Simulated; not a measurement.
## AlCu: a failed or faulty run and its cure

System: AlCu (Cm, 10 atoms in the cell).
Method of run 1: DFT, PBE, plane waves, PAW.

The structure derives from an entry of the Crystallography Open Database. Text and figures count atoms from 1; the logs count them from 0 in places.

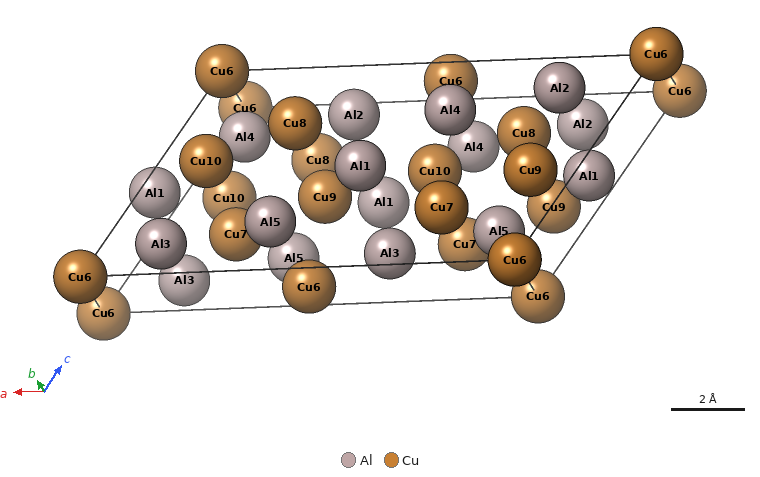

**Figure 1.** The input geometry (spheres-only view of the cell 2 times as large as that of the calculation, set on its symmetry axes, seen at an oblique angle; atoms are numbered from 1 in the order of the input). An atom can appear more than once, as a periodic image.

**Input file, run 1**
```yaml
crystal:
  lattice:
    - [6.0479935764, -2.0516438417, 0.0125470288]
    - [6.0479935764, 2.0516438417, 0.0125470288]
    - [-3.9587800671, 0.0, 5.6745287265]
  atoms:
    - { symbol: Xx, position: [0.5185743274, 0.5185743274, 0.4999178601] }
    - { symbol: Al, position: [0.1742225492, 0.1742225492, 0.8504804746] }
    - { symbol: Al, position: [0.8629261056, 0.8629261056, 0.1493552456] }
    - { symbol: Al, position: [0.3967719191, 0.3967719191, 0.7615646737] }
    - { symbol: Al, position: [0.6403767357, 0.6403767357, 0.2382710465] }
    - { symbol: Cu, position: [0.0, 0.0, 0.0] }
    - { symbol: Cu, position: [0.2581512348, 0.2581512348, 0.2754721311] }
    - { symbol: Cu, position: [0.7418487652, 0.7418487652, 0.7245278689] }
    - { symbol: Cu, position: [0.1090152648, 0.1090152648, 0.4460938129] }
    - { symbol: Cu, position: [0.8909847352, 0.8909847352, 0.5539061871] }
basis:
  ecutwfc: 420
kpoints:
  mp_grid: { grid: [10, 10, 8] }
hamiltonian:
  xc: pbe
scf:
  occupations: { method: gaussian, width: 0.15 }
  max_iter: 100
output:
  forces: true
  eigenvalues: true
  stress: true
```

Command:
```bash
dft run input.yaml --threads 2 --pin off --max-ram 5120MiB --backend cpu --events-out ev --progress --plain --runs-dir out
```

Hardware: 2 threads of Arm Neoverse V1, 24 GiB of memory available, shared host.

**Output (run 1)**
```
Error: YAML parse error: error: line 7 column 17: `Xx` is not an element symbol (H … Og, case-exact)
 --> <input>:7:17
  |
5 |     - [-3.9587800671, 0.0, 5.6745287265]
6 |   atoms:
7 |     - { symbol: Xx, position: [0.5185743274, 0.5185743274, 0.4999178601] }
  |                 ^ `Xx` is not an element symbol (H … Og, case-exact)
8 |     - { symbol: Al, position: [0.1742225492, 0.1742225492, 0.8504804746] }
9 |     - { symbol: Al, position: [0.8629261056, 0.8629261056, 0.1493552456] }
  |
```

### Diagnose this run and give a change of the input that cures it.

A setting was made wrong on purpose: an unknown element (`crystal.atoms[0].symbol`). The program refused the input: “YAML parse error: error: line 7 column 17: `Xx` is not an element symbol (H … Og, case-exact) --> <input>:7:17 | 5 | - [-3.9587800671, 0.0, 5.6745287265] 6 | atoms: 7 | - { symbol: Xx, position: [0.5185743274, 0.5185743274, 0.4999178601] } | ^ `Xx` is not an element symbol (H … Og, case-exact) 8 | - { symbol: Al, …”

A run of the same system that converges differs from this input as follows (lines with − go, lines with + come):
```diff
-    - { symbol: Xx, position: [0.5185743274, 0.5185743274, 0.4999178601] }
+    - { symbol: Al, position: [0.5185743274, 0.5185743274, 0.4999178601] }
-  max_iter: 100
```

**Output, shortened to warnings, some set-up lines, iterations and results (run 2)**
```
Basis set: ecut = 420 eV, 2771 PW (Γ), exchange–correlation on 90×90×96 points (8 copies of the dense FFT grid, shifted against one another)
Symmetry: 2 space group operations
k-points: 227 of 800 (time reversal used)
Initial density: superposition of atomic densities (neutral atoms: chi_scale 0, normalization atom), corrected by the library's trained network
[...]
SCF iter   1: F=—  HF=-35815.055881 eV  |F-HF|=—  |Δ(HF+E_count)|=         —  Δρ=3.34e-3  dr2=1.43e-2  ethr=1.77e-3  ⟨swp⟩=7.0  Hψ=60102  notcnv=0  defer=56
SCF iter   2: F=—  HF=-35815.055324 eV  |F-HF|=—  |Δ(HF+E_count)|=   5.56e-4  Δρ=1.27e-3  dr2=3.22e-3  ethr=1.30e-5  ⟨swp⟩=2.2  Hψ=23949  notcnv=0  defer=56
SCF iter   3: F=—  HF=-35815.055040 eV  |F-HF|=—  |Δ(HF+E_count)|=   2.84e-4  Δρ=8.62e-4  dr2=1.73e-3  ethr=2.93e-6  ⟨swp⟩=2.3  Hψ=20841  notcnv=0  defer=56
SCF iter   4: F=—  HF=-35815.054801 eV  |F-HF|=—  |Δ(HF+E_count)|=   2.39e-4  Δρ=1.96e-4  dr2=1.87e-4  ethr=1.57e-6  ⟨swp⟩=2.7  Hψ=20121  notcnv=0  defer=56
SCF iter   5: F=—  HF=-35815.054780 eV  |F-HF|=—  |Δ(HF+E_count)|=   2.09e-5  Δρ=2.64e-4  dr2=7.11e-5  ethr=1.70e-7  ⟨swp⟩=2.0  Hψ=20809  notcnv=0  defer=56
SCF iter   6: F=—  HF=-35815.054750 eV  |F-HF|=—  |Δ(HF+E_count)|=   3.02e-5  Δρ=1.06e-4  dr2=1.15e-5  ethr=6.47e-8  ⟨swp⟩=2.1  Hψ=25895  notcnv=0  defer=56
SCF iter   7: F=—  HF=-35815.054749 eV  |F-HF|=—  |Δ(HF+E_count)|=   1.40e-6  Δρ=2.44e-5  dr2=1.24e-6  ethr=1.04e-8  ⟨swp⟩=2.0  Hψ=20642  notcnv=0  defer=56
SCF iter   8: F=—  HF=-35815.054749 eV  |F-HF|=—  |Δ(HF+E_count)|=   1.35e-8  Δρ=1.32e-5  dr2=1.75e-7  ethr=1.13e-9  ⟨swp⟩=2.0  Hψ=21519  notcnv=0  defer=56
SCF iter   9: F=-35815.054749 eV  HF=-35815.054749 eV  |F-HF|=6.32e-8  |Δ(HF+E_count)|=   1.43e-8  Δρ=6.97e-6  dr2=4.65e-8  ethr=9.09e-11  ⟨swp⟩=8.7  Hψ=62060  notcnv=0
SCF 1 converged in 9 iterations: F = -35815.054749 eV  dr2 = 4.65e-8
SCF converged after 9 iterations
Free energy (F): -35815.054749 eV
Harris-Foulkes:  -35815.054749 eV  (|F-HF|=6.32e-8)
Internal energy: -35815.030621 eV  (E = F + TS)
E sigma→0 (E₀):  -35815.042685 eV
Entropy (-TS):   -0.024128 eV (-2.413 meV/atom)
Fermi energy:    11.928661 eV
--- Per-component energies (eV) ---
  E_band       = -2252.875017
  E_kinetic    = 1616.447261
  E_local      = -28380.882654  (includes V_loc(G=0)·N_el)
  E_nonlocal   = 1980.457795
  E_hartree    = 12754.180694
  E_xc         = -651.180393
  E_vxc        = -729.065820  (∫ρ·V_xc dr)
  E_paw        = -10635.040043  (= ΣΔE_a)
  E_vpaw       = -2248.192390  (= ΣTr[D̂ρ^β])
  E_aug_tail   = 0.001391  (compensation charges beyond the density's cutoff)
  E_ewald      = -12499.014672
  E_smearing   = -0.024128  (= −TS)
  E_closure    = -0.000000  (closes the sum)
  Σ components = -35815.054749   (vs F -35815.054749, Δ=0.00e0)
--- Forces (eV/Å), atoms counted from 1 ---
  atom   1  Al    -2.10722517    -0.00000000    -0.80089702
  atom   2  Al    -0.70449642    -0.00000000     0.51871239
  atom   3  Al    -1.11382578    -0.00000000     0.35591369
  atom   4  Al    -0.34991420    -0.00000000    -0.07322780
  atom   5  Al    -0.62441480    -0.00000000    -0.27159186
  atom   6  Cu     0.90356396     0.00000000    -0.03288147
  atom   7  Cu     1.03716462     0.00000000     0.17331508
  atom   8  Cu     1.48206897     0.00000000     0.49711620
  atom   9  Cu     0.81981116     0.00000000    -0.19312793
  atom  10  Cu     0.65728738     0.00000000    -0.17335170
  max |Σ_I F_I| component: 2.04e-5 eV/Å
--- Stress (GPa, compression-positive) ---
        2.418554       0.000000       0.563252
        0.000000       1.748836       0.000000
        0.563252       0.000000       1.559350
  P = ⅓ Tr σ = 1.9089 GPa (19.089 kbar)
```

**The two runs side by side**

```tsv
quantity	run 1	run 2
outcome	refused	converged
free energy per atom (eV)	–	−3581.5055
gap on the mesh (eV)	–	0.00
pressure (GPa)	–	1.91
volume per atom (Å³)	–	14.10
largest force (eV/Å)	–	2.254
SCF iterations	–	9
irreducible k-points	–	227
plane waves at Γ	–	2771
```
